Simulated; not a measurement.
Consider Mg$_{8}$CuO$_{8}$ (cell charge +1, with a compensating background) (cell with a defect).

Input file:

```
crystal:
  lattice:
    - [0.0, 4.21, 4.21]
    - [4.21, 0.0, 4.21]
    - [4.21, 4.21, 0.0]
  atoms:
    - { symbol: Mg, position: [0.0, 0.0, 0.0] }
    - { symbol: O, position: [0.25, 0.25, 0.25] }
    - { symbol: Mg, position: [0.0, 0.0, 0.5] }
    - { symbol: O, position: [0.25, 0.25, 0.75] }
    - { symbol: Mg, position: [0.0, 0.5, 0.0] }
    - { symbol: O, position: [0.25, 0.75, 0.25] }
    - { symbol: Mg, position: [0.0, 0.5, 0.5] }
    - { symbol: O, position: [0.25, 0.75, 0.75] }
    - { symbol: Mg, position: [0.5, 0.0, 0.0] }
    - { symbol: O, position: [0.75, 0.25, 0.25] }
    - { symbol: Mg, position: [0.5, 0.0, 0.5] }
    - { symbol: O, position: [0.75, 0.25, 0.75] }
    - { symbol: Mg, position: [0.5, 0.5, 0.0] }
    - { symbol: O, position: [0.75, 0.75, 0.25] }
    - { symbol: Mg, position: [0.5, 0.5, 0.5] }
    - { symbol: O, position: [0.75, 0.75, 0.75] }
    - { symbol: Cu, position: [0.8741044, 0.8638766, 0.8785559] }
total_charge: 1
basis:
  ecutwfc: 420.0
kpoints:
  mp_grid: { grid: [2, 2, 2] }
hamiltonian:
  xc: pbe
  pseudopotentials: { kind: paw, paw: { folder: soft_1 } }
scf:
  occupations: { method: fermi_dirac, width: 0.05 }
  lower_state_search: "off"
relax:
  f_tol: 0.08
  max_steps: 25
  adjacent_minimum: "off"
output:
  write_density: true
  write_potential: true
  elf: true
  volumetric_format: npy
```

Run with:

```sh
dft run input.yaml --threads 1 --pin off --max-ram 3072MiB --backend cpu --events-out ev --progress --plain --runs-dir out
```

The fields are those of the run's last geometry, not of the input's.

Computed without spin polarisation; PAW files of the earlier set (soft_1).

Method: DFT PBE, scalar-relativistic, plane waves, PAW.

What can the converged valence pseudo-density and electron localisation function tell about the bonding?

Cu–O (1.93 Å): the density is about 0.69 e/Å³ at the midpoint; the ELF peaks at about 0.80 in the valence shell of O, 0.6 Å from its nucleus, and is about 0.20 at the midpoint (no shared electron pair shows on this line).
Mg–O (1.98 Å): ρ at the midpoint is about 0.44 e/Å³; the ELF peaks at about 0.80 in the valence shell of O, 0.6 Å from its nucleus, and is about 0.35 at the midpoint; a largely ionic contact.
Mg–O (2.04 Å): ρ is about 0.38 e/Å³ halfway; the ELF peaks at about 0.85 in the valence shell of O, 0.6 Å from its nucleus, and is about 0.35 at the midpoint; a largely ionic contact.
Mg–O (2.11 Å): ρ is about 0.32 e/Å³ halfway; the ELF peaks at about 0.85 in the valence shell of O, 0.6 Å from its nucleus, and is about 0.35 at the midpoint: a closed-shell, largely ionic contact.

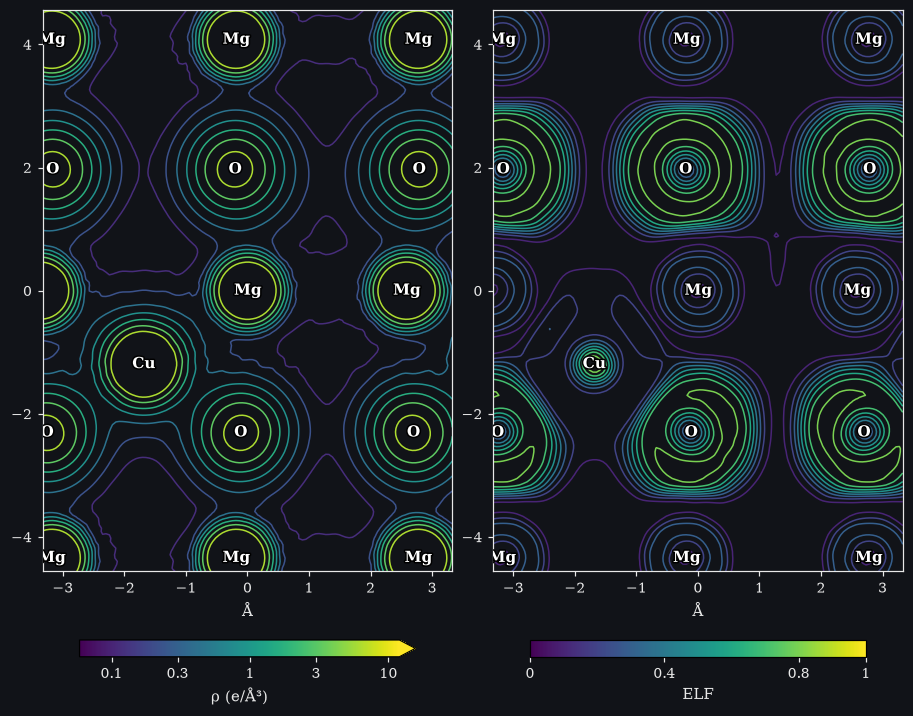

Computed valence pseudo-density and electron localisation function on the (011̄) plane of the calculation cell, in this order. 

The density is the valence pseudo-density of a PAW calculation; it isn't the true density close to the nuclei.

The PBE relaxation behind this (17 atoms in its input) took 47 s on one thread of Arm Neoverse V1, with a peak memory of 0.46 GiB. The host was shared, and the program was a development build.
